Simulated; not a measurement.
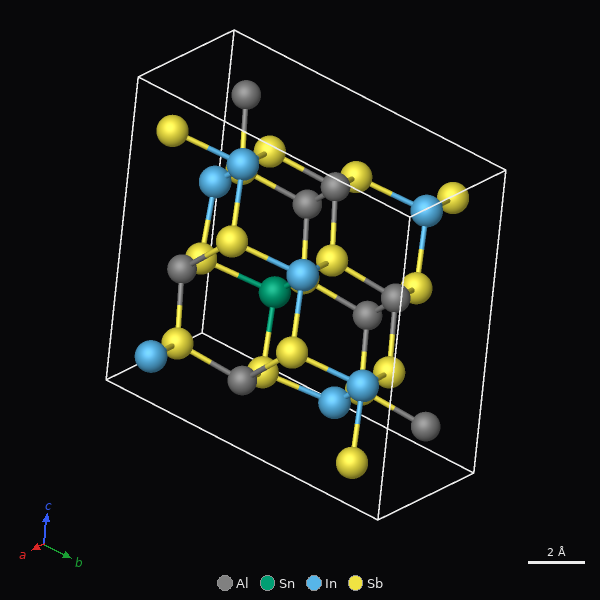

We look at a ball-and-stick model of the crystal slightly off an axis. The parallelepiped is the supercell. The host is AlInSb₂, in a cell of 32 sites, and the cell carries a charge of -1.

Question: Describe the defect.

Answer: Tin on an indium site (a substitutional impurity). It is bonded to four Sb in a tetrahedral arrangement at about 3.0 Å.

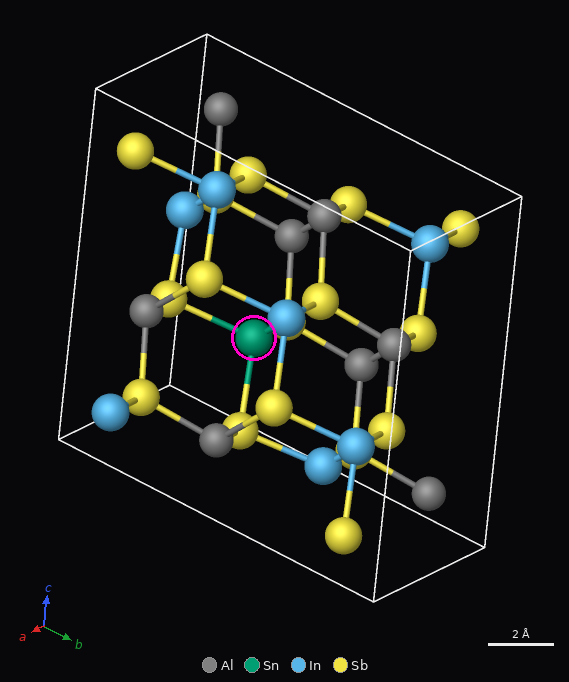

The same cell with a ring at the defect's site.

The atoms were relaxed in the host's cell with the program, DFT PBE, scalar-relativistic, plane waves, PAW.

Timing: the PBE relaxation behind this (32 atoms in its input) took 4 min of wall time on 4 threads of Arm Neoverse V2, with a peak memory of 4.7 GiB. The machine was shared with other jobs. The program was a development build.
